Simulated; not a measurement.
ScCo$_{2}$

Input file:

```
crystal:
  lattice:
    - [0.0, 3.445, 3.445]
    - [3.445, 0.0, 3.445]
    - [3.445, 3.445, 0.0]
  atoms:
    - { symbol: Co, position: [0.126037, 0.621839, 0.130076], spin: 2.0 }
    - { symbol: Co, position: [0.122364, 0.122455, 0.635021], spin: 2.0 }
    - { symbol: Co, position: [0.635754, 0.117094, 0.125824], spin: 2.0 }
    - { symbol: Co, position: [0.114785, 0.123916, 0.124674], spin: 2.0 }
    - { symbol: Sc, position: [0.739058, 0.754798, 0.747839] }
    - { symbol: Sc, position: [0.489585, 0.501078, 0.505814] }
hamiltonian:
  xc: pbe
  pseudopotentials: { kind: paw }
magnetization:
  spin_polarized: true
kpoints:
  mp_grid: { grid: [7, 7, 7] }
scf:
  occupations: { method: fermi_dirac, width: 0.05 }
output:
  forces: true
  stress: true
  eigenvalues: true
  write_density: true
  write_potential: true
  elf: true
  volumetric_format: npy
```

Command:

```sh
dft run input.yaml --threads 2 --pin off --max-ram 5120MiB --backend cpu --events-out ev --progress --plain --runs-dir out
```

Below, planes, directions and counts refer to the conventional cell (a = 4.87 Å, b = 4.87 Å, c = 4.87 Å, α = 60.00°, β = 60.00°, γ = 60.00°).

Space group P1; changed on purpose from its base cell (atoms moved at random by about 0.05 A); not relaxed (largest force 0.8 eV/Å); spin-polarised.

The calculation used an electronic-structure code, Kohn-Sham DFT of a periodic cell, PBE, built-in PAW.

In a PAW calculation such maps are meaningful between the atoms, not at the nuclei.

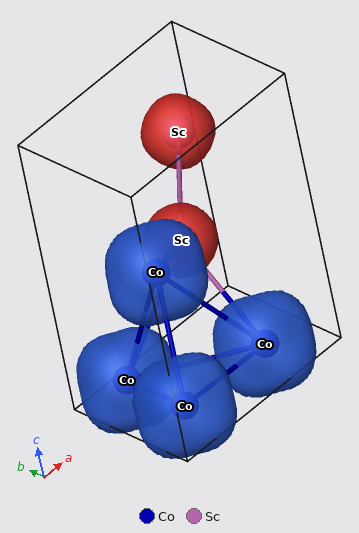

Figure 1. Isosurfaces of the spin density at +0.04 (blue) and −0.04 e/Å³ (red), seen slightly off an axis. Sticks mark near contacts.

### Where is the spin, and how is it ordered?

The spin density sits on Co: +1.1 μB (×4) in one cell of 6 atoms, with smaller moments on Sc (up to −0.22 μB): parallel moments on the main sites in this solution. The cell of the calculation (6 atoms) carries 3.5 μB of net spin moment.

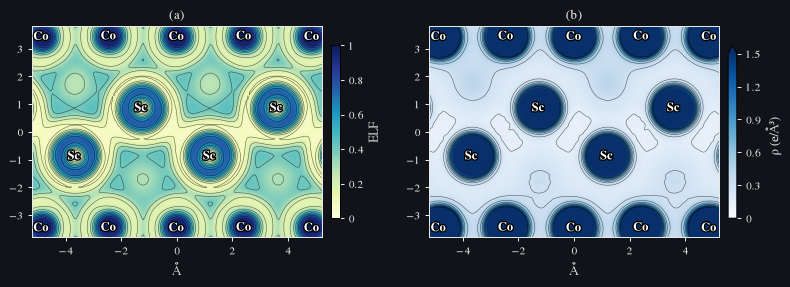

Figure 2. (a) ELF; (b) valence pseudo-density on the (11̄0) plane of the conventional cell.

### Describe what can be read from this map.

The section cuts through Co and Sc sites.
Sc–Sc (2.97 Å): the density is about 0.12 e/Å³ at the midpoint; the ELF is about 0.10 at the midpoint; no shared electron pair shows on this line.
Co–Co (2.43 Å): ρ is about 0.38 e/Å³ halfway; the ELF is about 0.30 at the midpoint; no shared electron pair shows on this line.
Co–Co (2.45 Å): the density is about 0.37 e/Å³ at the midpoint; the ELF is about 0.30 at the midpoint: no shared electron pair shows on this line.
Sc–Co (2.84 Å): ρ at the midpoint is about 0.2 e/Å³; the ELF is about 0.25 at the midpoint; no shared electron pair shows on this line.
Between the atoms the lowest density in this plane is 0.1 e/Å³.
The features right at Co and Sc lie inside the PAW spheres, where the map follows smoothed inner orbitals and isn't to be read closely.

### Does the calculation give a band gap?

It has no gap at the Fermi level at this level of theory.

Run time: the PBE single point behind this (6 atoms in its input) took 3.7 min (wall time) on 2 threads of Arm Neoverse V1, with a peak memory of 1.3 GiB. The host was shared, so the time is rough. The program was a development build.
